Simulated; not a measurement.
**Geometry relaxation, with input and output: WSi₂**

- system: WSi₂ (12 atoms in the cell)
- method: DFT PBEsol, scalar-relativistic, plane waves, PAW, no spin polarisation

The structure derives from an entry of the Crystallography Open Database. It belongs to a series of runs on one base structure; here: 0 of 8 Si sites taken by Ti, cell and atoms relaxed. Figures and captions count atoms from 1; the log counts them from 0 in places.

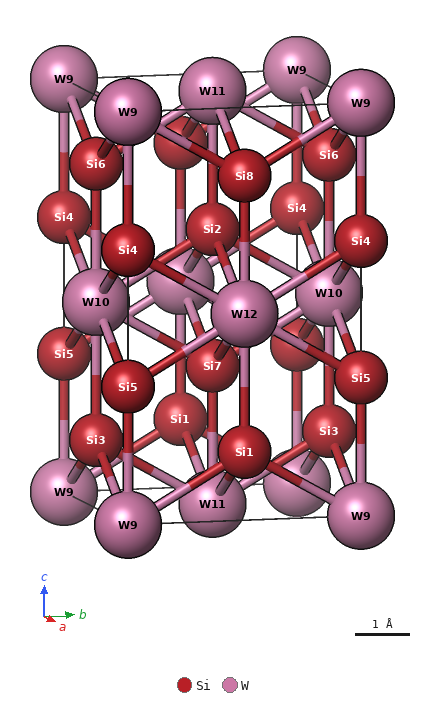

**Figure 1.** The starting structure (ball-and-stick view of the cell of the calculation, seen slightly off an axis; atoms are numbered from 1 in the order of the input). An atom can appear more than once, as a periodic image.

## Input file
```yaml
crystal:
  lattice:
    - [3.2024995622, -3.2024995622, 0.0]
    - [-3.2024995622, -3.2024995622, 0.0]
    - [0.0, 0.0, -7.8157325289]
  atoms:
    - { symbol: Si, position: [0.0, 0.5, 0.165501055] }
    - { symbol: Si, position: [0.5, 0.5, 0.665501055] }
    - { symbol: Si, position: [0.5, 1.0, 0.165501055] }
    - { symbol: Si, position: [0.0, 1.0, 0.665501055] }
    - { symbol: Si, position: [0.0, 0.0, 0.334498945] }
    - { symbol: Si, position: [0.5, 0.0, 0.834498945] }
    - { symbol: Si, position: [0.5, 0.5, 0.334498945] }
    - { symbol: Si, position: [0.0, 0.5, 0.834498945] }
    - { symbol: W, position: [0.0, 0.0, 0.0] }
    - { symbol: W, position: [0.5, 0.0, 0.5] }
    - { symbol: W, position: [0.5, 0.5, 0.0] }
    - { symbol: W, position: [0.0, 0.5, 0.5] }
basis:
  ecutwfc: 420
kpoints:
  mp_grid: { grid: [8, 8, 4] }
hamiltonian:
  xc: pbesol
scf:
  occupations: { method: gaussian, width: 0.1 }
output:
  forces: true
  stress: true
  eigenvalues: true
  write_density: true
  write_potential: true
  elf: true
  volumetric_format: npy
relax:
  adjacent_minimum: "off"
  f_tol: 0.015
  max_steps: 60
  cell: { stress_tol: 0.15 }
```

Machine: 2 threads of AMD EPYC (Zen 5), 32 GiB of memory available, shared host.

Command:
```bash
dft run input.yaml --threads 2 --pin off --max-ram 5120MiB --backend cpu --events-out ev --progress --plain --runs-dir out
```

## Log
```
Engine: dft, x86_64-unknown-linux-gnu
Pseudopotentials: kind: paw
Pseudopotential: Si, paw, valence charge 4, recommended cutoff 420 eV (normal), Si.paw
Pseudopotential: W, paw, valence charge 14, recommended cutoff 420 eV (normal), W.paw
Functional definition: PBEsol
  exchange = pbesol_x
  correlation = pbesol_c
Crystal: 12 atoms, lattice volume = 160.316 Å³
Basis set: ecut = 420 eV, 3099 PW (Γ), exchange–correlation on 64×64×108 points (8 copies of the dense FFT grid, shifted against one another)
Bands: 56, of which v1, the nominal top of the filled ones, is band 44 counted from 1 (43 counted from 0)
Symmetry: 64 space group operations
Space group: I4/mmm (ITA 139), of the structure as read, at distance tolerance 5.4e-5 Å
k-points: 45 of 256
Non-local potential: Si, projectors of the file, l = 0: 2, l = 1: 2, l = 2: 2
Non-local potential: W, projectors of the file, l = 0: 3, l = 1: 2, l = 2: 2, l = 3: 1
PAW form: soft (Blöchl's): semilocal exchange-correlation on the pseudo side does not see the compensation charge
PAW frozen core: Si, regenerated for the run's functional, and the local potential with it (the file was generated under x = pbe(κ = 0.804, μ = 0.2195149727645171), c = pbe(β = 0.06672455060314922))
PAW frozen core: W, regenerated for the run's functional, and the local potential with it (the file was generated under x = pbe(κ = 0.804, μ = 0.2195149727645171), c = pbe(β = 0.06672455060314922))
PAW one-centre angular grid: Si, 110 points (default); XC on 64 Gauss nodes
PAW one-centre angular grid: W, 590 points (default); XC on 64 Gauss nodes
Initial density: superposition of atomic densities (neutral atoms: chi_scale 0, normalization atom), corrected by the library's trained network
Initial wavefunctions: pseudopotential atomic-orbital guess
Functional: x = pbesol(κ = 0.804, μ = 0.12345679012345678), c = pbesol(β = 0.046)
SCF iter   1: F=—  HF=-46003.593565 eV  |F-HF|=—  |Δ(HF+E_count)|=         —  Δρ=4.55e-3  dr2=2.90e-2  ethr=1.77e-3  ⟨swp⟩=7.3  Hψ=10937  notcnv=0  defer=1
preconditioner: auto → Kerker (q_TF=auto, 2.469 Å⁻¹)  [metal: Δε(μ)=0.087 eV  Ē_g=7.646 eV  σ=0.100 eV  W_gap=0.43  n_scr=38 (ndim 8)  ℏωp=21.9 eV  f_vac=0.000  D(μ)=1.18/eV (n_scr^D=2)]
SCF iter   2: F=—  HF=-46003.588706 eV  |F-HF|=—  |Δ(HF+E_count)|=   4.86e-3  Δρ=2.29e-3  dr2=4.08e-3  ethr=3.29e-5  ⟨swp⟩=2.0  Hψ=3509  notcnv=0  defer=2
SCF iter   3: F=—  HF=-46003.588492 eV  |F-HF|=—  |Δ(HF+E_count)|=   2.14e-4  Δρ=7.41e-4  dr2=5.12e-4  ethr=4.64e-6  ⟨swp⟩=2.4  Hψ=3441  notcnv=0  defer=2
SCF iter   4: F=—  HF=-46003.588412 eV  |F-HF|=—  |Δ(HF+E_count)|=   8.07e-5  Δρ=7.02e-5  dr2=7.48e-6  ethr=5.82e-7  ⟨swp⟩=2.0  Hψ=3306  notcnv=0  defer=2
SCF iter   5: F=—  HF=-46003.588223 eV  |F-HF|=—  |Δ(HF+E_count)|=   1.88e-4  Δρ=1.19e-5  dr2=1.81e-7  ethr=8.50e-9  ⟨swp⟩=2.0  Hψ=3519  notcnv=0  defer=2
SCF iter   6: F=-46003.588223 eV  HF=-46003.588223 eV  |F-HF|=4.95e-9  |Δ(HF+E_count)|=   2.29e-8  Δρ=1.91e-6  dr2=7.59e-9  ethr=1.14e-10  ⟨swp⟩=13.8  Hψ=17065  notcnv=0
SCF 1 converged in 6 iterations: F = -46003.588223 eV  dr2 = 7.59e-9
  greatest PAW one-centre occupation: 1.000 electrons in one spin orbital (limit 2), on the W atom at site 11 (counted from 0), in its partial waves of l = 0
relax step   1: F+E_penalty+E_count = -46003.58822330 eV  Δ(F+E_penalty+E_count) = +0.000e0 eV  max|allowed force component| = 1.043e-2 eV/Å  Δτ_max = 0.0000 Å  P = -0.007 GPa  Ω = 160.316 Å³  (6 SCF iters, dr2 threshold 1.00e-7 eV, accepted)
Initial density: handed on by an earlier stage of this run
Initial wavefunctions: pseudopotential atomic-orbital guess (no wavefunctions were taken with the density)
iter 1 solved again at ethr=2.44e-7 eV; its pass at ethr=3.10e-3 eV (dr2=2.15e-4 eV) is discarded
SCF iter   1: F=—  HF=-46003.588413 eV  |F-HF|=—  |Δ(HF+E_count)|=         —  Δρ=2.44e-6  dr2=5.11e-9  ethr=2.44e-7  ⟨swp⟩=3.2  Hψ=16943  notcnv=0
eigensolver tolerance schedule: the retry pair's looser diagonalisation over-reported the residual by 42045.55 of it (diagonalisation noise at an unbounded share of the residual, at the tolerance the schedule requests for it); recorded, not acted on — ethr = c·dr2/N_el stays at c = 1.0e-1
preconditioner: auto → Kerker (q_TF=auto, 2.469 Å⁻¹)  [metal: Δε(μ)=0.083 eV  Ē_g=7.654 eV  σ=0.100 eV  W_gap=0.41  n_scr=38 (ndim 8)  ℏωp=21.9 eV  f_vac=0.000  D(μ)=1.19/eV (n_scr^D=2)]
SCF iter   2: F=—  HF=-46003.588223 eV  |F-HF|=—  |Δ(HF+E_count)|=   1.89e-4  Δρ=1.53e-6  dr2=5.18e-9  ethr=5.81e-12  ⟨swp⟩=4.0  Hψ=6315  notcnv=0
SCF iter   3: F=-46003.588223 eV  HF=-46003.588223 eV  |F-HF|=3.49e-10  |Δ(HF+E_count)|=  7.42e-10  Δρ=7.68e-7  dr2=8.26e-10  ethr=1.23e-12  ⟨swp⟩=8.5  Hψ=14691  notcnv=0
SCF 2 converged in 3 iterations: F = -46003.588223 eV  dr2 = 8.26e-10
relax step   2: F+E_penalty+E_count = -46003.58822330 eV  Δ(F+E_penalty+E_count) = -3.478e-9 eV  max|allowed force component| = 1.042e-2 eV/Å  Δτ_max = 0.0000 Å  P = -0.008 GPa  Ω = 160.316 Å³  stress off target by 5.45e-2 GPa  SCF on the basis re-selected at this cell (its energy is not comparable with the rows above)  (3 SCF iters)
```

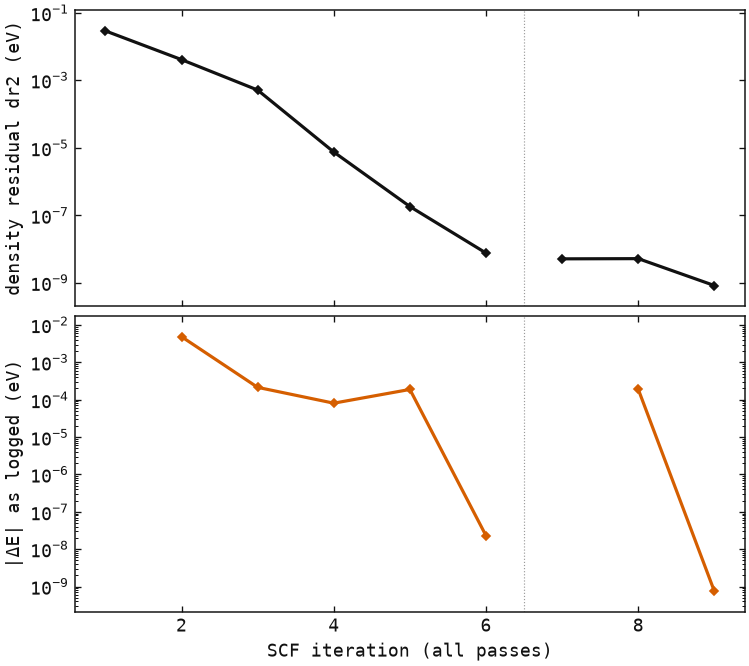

**Figure 2.** Convergence of the self-consistent field: density residual dr2 and size of the energy change against the SCF iteration. The dotted lines part the SCF passes of the relaxation: geometry steps, rejected trials and re-solves on a re-selected basis. The passes take 6 and 3 iterations.

```
basis re-selected at this cell: Δ(F+E_penalty+E_count) = -3.478e-9 eV, ΔP = -0.000 GPa vs the last step (what re-selecting the basis moved, of the pressure what is left beyond the Pulay correction that the steps carried, after the strain that the cell walked since its last selection, with what the two solves' SCF thresholds leave and, on support functions, any second-order correction that the steps lacked; it is no measure of the basis error at this ecutwfc). This SCF's stress stands 5.45e-2 GPa from its target on what of the cell is left free (relax.cell.stress_tol is 1.50e-1 GPa) and its largest allowed force component is 1.04e-2 eV/Å (relax.f_tol is 1.50e-2 eV/Å): within both
SCF converged after 3 iterations
Free energy (F): -46003.588223 eV
Harris-Foulkes:  -46003.588223 eV  (|F-HF|=3.49e-10)
Internal energy: -46003.582257 eV  (E = F + TS)
E sigma→0 (E₀):  -46003.585240 eV
Entropy (-TS):   -0.005966 eV (-0.497 meV/atom)
Fermi energy:    16.782459 eV
--- Per-component energies (eV) ---
  E_band       = -315.684168
  E_kinetic    = 2169.760290
  E_local      = -3776.639185  (includes V_loc(G=0)·N_el)
  E_nonlocal   = 214.384209
  E_hartree    = 1482.687403
  E_xc         = -1519.515264
  E_vxc        = -1357.162778  (∫ρ·V_xc dr)
  E_paw        = -37737.342023  (= ΣΔE_a)
  E_vpaw       = -531.402281  (= ΣTr[D̂ρ^β])
  E_aug_tail   = -0.000258  (compensation charges beyond the density's cutoff)
  E_ewald      = -6838.057083
  E_core_change = 1.139654  (= ΣΔE_core)
  E_smearing   = -0.005966  (= −TS)
  E_closure    = 0.000000  (closes the sum)
  Σ components = -46003.588223   (vs F -46003.588223, Δ=0.00e0)
--- Forces (eV/Å), atoms counted from 1 ---
  atom   1  Si     0.00000000    -0.00000000    -0.01041897
  atom   2  Si     0.00000000    -0.00000000    -0.01041897
  atom   3  Si     0.00000000     0.00000000    -0.01041897
  atom   4  Si     0.00000000    -0.00000000    -0.01041897
  atom   5  Si     0.00000000    -0.00000000     0.01041897
  atom   6  Si     0.00000000     0.00000000     0.01041897
  atom   7  Si     0.00000000    -0.00000000     0.01041897
  atom   8  Si     0.00000000     0.00000000     0.01041897
  atom   9  W     -0.00000000    -0.00000000    -0.00000000
  atom  10  W      0.00000000    -0.00000000    -0.00000000
  atom  11  W     -0.00000000    -0.00000000     0.00000000
  atom  12  W     -0.00000000    -0.00000000     0.00000000
  max |Σ_I F_I| component: 7.81e-18 eV/Å
--- Stress (GPa, compression-positive) ---
       -0.038617       0.000000       0.000000
        0.000000      -0.038617      -0.000000
        0.000000       0.000000       0.054468
  P = ⅓ Tr σ = -0.0076 GPa (-0.076 kbar)
--- Band table (eV; the first three rows and the last of 45) ---
  k-point 0: bands = ["-56.9219", "-56.9217", "-56.9059", "-56.9059", "-21.3943", "-21.3943", "-21.3916", "-21.3916", "-21.2508", "-21.2327", "-21.1987", "-21.1987", "-21.1974", "-21.1974", "-21.1914", "-21.1914", "2.6659", "4.9529", "5.7336", "7.2216", "7.2216", "9.7423", "9.7423", "9.8916", "10.7714", "10.7714", "11.3391", "11.3391", "11.7595", "11.7595", "12.8866", "13.0783", "13.4095", "13.5027", "13.5027", "13.9452", "13.9452", "14.1885", "15.0674", "15.0674", "15.9924", "15.9924", "16.2930", "16.2930", "17.4350", "17.6140", "19.6310", "19.6353", "19.6353", "19.6833", "19.8065", "19.8065", "19.9422", "19.9422", "19.9672", "19.9672"]
  k-point 1: bands = ["-56.9219", "-56.9217", "-56.9059", "-56.9059", "-21.3939", "-21.3939", "-21.3920", "-21.3920", "-21.2481", "-21.2353", "-21.1985", "-21.1985", "-21.1976", "-21.1976", "-21.1914", "-21.1914", "2.8451", "4.1837", "6.6742", "7.2744", "7.2744", "9.2378", "9.8556", "9.8556", "10.5188", "10.5188", "10.5624", "10.5624", "12.9033", "12.9033", "12.9533", "13.3210", "13.6574", "13.7868", "13.7868", "14.0903", "14.0903", "14.3122", "14.8721", "14.8721", "15.2085", "15.2085", "17.2459", "17.2459", "17.4602", "17.5868", "18.0264", "18.0264", "18.7805", "19.4465", "19.4465", "19.6006", "19.8066", "19.8066", "20.0154", "20.4208"]
  k-point 2: bands = ["-56.9218", "-56.9218", "-56.9059", "-56.9059", "-21.3929", "-21.3929", "-21.3929", "-21.3929", "-21.2418", "-21.2418", "-21.1981", "-21.1981", "-21.1981", "-21.1981", "-21.1914", "-21.1914", "3.3683", "3.3683", "7.3323", "7.3323", "7.9870", "7.9870", "10.1334", "10.1334", "10.1667", "10.1667", "10.1667", "10.1667", "13.1265", "13.1265", "13.7850", "13.7850", "14.3409", "14.3409", "14.3683", "14.3683", "14.3683", "14.3683", "14.5189", "14.5189", "14.5189", "14.5189", "16.9016", "16.9016", "17.5224", "17.5224", "18.4027", "18.4027", "18.4027", "18.4027", "18.4340", "18.4340", "19.8066", "19.8066", "20.4758", "20.4758"]
  k-point 44: bands = ["-56.9138", "-56.9138", "-56.9138", "-56.9138", "-21.4255", "-21.4255", "-21.4255", "-21.4255", "-21.2151", "-21.2151", "-21.2151", "-21.2151", "-21.1764", "-21.1764", "-21.1764", "-21.1764", "6.6870", "6.6870", "6.6870", "6.6870", "6.9246", "6.9246", "6.9246", "6.9246", "11.0169", "11.0169", "11.0169", "11.0169", "11.9375", "11.9375", "11.9375", "11.9375", "13.9931", "13.9931", "13.9931", "13.9931", "13.9967", "13.9967", "13.9967", "13.9967", "16.3570", "16.3570", "16.3570", "16.3570", "19.5367", "19.5367", "19.5367", "19.5367", "19.6305", "19.6305", "19.6305", "19.6305", "20.7697", "20.7697", "20.7697", "20.7697"]
--- Relaxed structure (1 steps of the walk, 1 accepted, 1 SCFs on fresh bases) ---
  F+E_penalty+E_count = -46003.58822330 eV   max|allowed force component| = 1.042e-2 eV/Å   (the final SCF, on the basis selected at the relaxed cell)
  cell:  # Å, volume = 160.3164 Å³
    - [3.2024995622, -3.2024995622, 0.0]
    - [-3.2024995622, -3.2024995622, 0.0]
    - [0.0, 0.0, -7.8157325289]
  atoms:
    - { symbol: Si, position: [0.0, 0.49999999999999994, 0.165501055] }
    - { symbol: Si, position: [0.49999999999999994, 0.49999999999999994, 0.665501055] }
    - { symbol: Si, position: [0.4999999999999999, 0.9999999999999999, 0.165501055] }
    - { symbol: Si, position: [0.0, 0.9999999999999999, 0.665501055] }
    - { symbol: Si, position: [0.0, 0.0, 0.334498945] }
    - { symbol: Si, position: [0.49999999999999994, 0.0, 0.834498945] }
    - { symbol: Si, position: [0.49999999999999994, 0.49999999999999994, 0.334498945] }
    - { symbol: Si, position: [0.0, 0.49999999999999994, 0.834498945] }
    - { symbol: W, position: [0.0, -0.0, 0.0] }
    - { symbol: W, position: [0.49999999999999994, 0.0, 0.49999999999999994] }
    - { symbol: W, position: [0.49999999999999994, 0.49999999999999994, 0.0] }
    - { symbol: W, position: [0.0, 0.49999999999999994, 0.49999999999999994] }
```

## Trajectory as extended XYZ (Å, eV, eV/Å), 2 frames, from step=1 to step=2
```
12
Lattice="3.2025 -3.2025 0.0000 -3.2025 -3.2025 0.0000 0.0000 0.0000 -7.8157" Properties=species:S:1:pos:R:3:forces:R:3 step=1 energy=-46003.58822 pressure_GPa=-0.01
Si   -1.6013   -1.6013   -1.2935    0.0000   0.0000  -0.0104
Si    0.0000   -3.2025   -5.2014    0.0000   0.0000  -0.0104
Si   -1.6013   -4.8037   -1.2935    0.0000   0.0000  -0.0104
Si   -3.2025   -3.2025   -5.2014    0.0000   0.0000  -0.0104
Si    0.0000    0.0000   -2.6144    0.0000   0.0000   0.0104
Si    1.6013   -1.6013   -6.5222    0.0000   0.0000   0.0104
Si    0.0000   -3.2025   -2.6144    0.0000   0.0000   0.0104
Si   -1.6013   -1.6013   -6.5222    0.0000   0.0000   0.0104
W     0.0000    0.0000    0.0000    0.0000   0.0000   0.0000
W     1.6013   -1.6013   -3.9079    0.0000   0.0000   0.0000
W     0.0000   -3.2025    0.0000    0.0000   0.0000   0.0000
W    -1.6013   -1.6013   -3.9079    0.0000   0.0000   0.0000
12
Lattice="3.2025 -3.2025 0.0000 -3.2025 -3.2025 0.0000 0.0000 0.0000 -7.8157" Properties=species:S:1:pos:R:3:forces:R:3 step=2 energy=-46003.58822 pressure_GPa=-0.01
Si   -1.6013   -1.6013   -1.2935    0.0000   0.0000  -0.0104
Si    0.0000   -3.2025   -5.2014    0.0000   0.0000  -0.0104
Si   -1.6013   -4.8037   -1.2935    0.0000   0.0000  -0.0104
Si   -3.2025   -3.2025   -5.2014    0.0000   0.0000  -0.0104
Si    0.0000    0.0000   -2.6144    0.0000   0.0000   0.0104
Si    1.6013   -1.6013   -6.5222    0.0000   0.0000   0.0104
Si    0.0000   -3.2025   -2.6144    0.0000   0.0000   0.0104
Si   -1.6013   -1.6013   -6.5222    0.0000   0.0000   0.0104
W     0.0000    0.0000    0.0000    0.0000   0.0000   0.0000
W     1.6013   -1.6013   -3.9079    0.0000   0.0000   0.0000
W     0.0000   -3.2025    0.0000    0.0000   0.0000   0.0000
W    -1.6013   -1.6013   -3.9079    0.0000   0.0000   0.0000
```

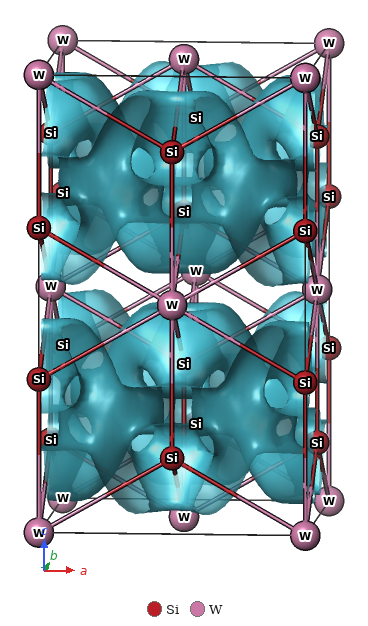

**Figure 3.** Isosurface of the electron localisation function at 0.55 (cyan), seen at an oblique angle. Core shells and regions of very low density are left out. Sticks mark near contacts. The outline is the calculation cell. Along the contacts the grid gives the following. Si–W (2.61 Å): the ELF is about 0.45 at the midpoint. Core electrons are frozen (PAW), so the fields are smoothed inside the atomic spheres.

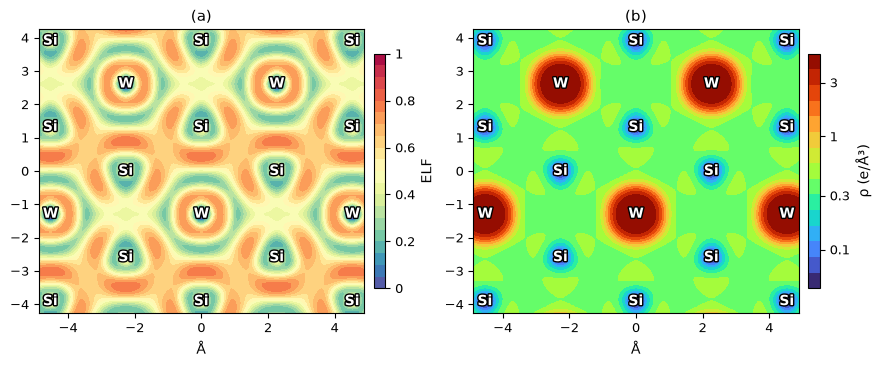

**Figure 4.** (a) electron localisation function; (b) valence electron density on the (100) plane of the calculation cell. The section cuts through Si and W sites. Si–W (2.61 Å): ρ is about 0.43 e/Å³ halfway; the ELF is about 0.45 at the midpoint. Away from the nuclei the density in this plane falls to 0.32 e/Å³ at its lowest. The strong features right at W lie inside the PAW spheres (semicore, d or f shells) and say nothing about bonding.

## Results in brief

```csv
quantity,value
outcome,converged
space group (tolerance 0.01 Å),I4/mmm (139)
electrons treated,88
free energy,−46003.5882 eV
Fermi energy,16.782 eV
gap on the k-point mesh,none (metallic)
pressure,−0.01 GPa
final volume,160.32 Å³
largest force (length of the vector) at the end,0.010 eV/Å
final cell,"a = 4.529 Å, b = 4.529 Å, c = 7.816 Å, α = 90.00°, β = 90.00°, γ = 90.00°"
wall time,8.7 s (CPU time 17 s)
peak memory,0.7 GiB
```

## Remarks

Spin–orbit coupling is left out, which matters for W.
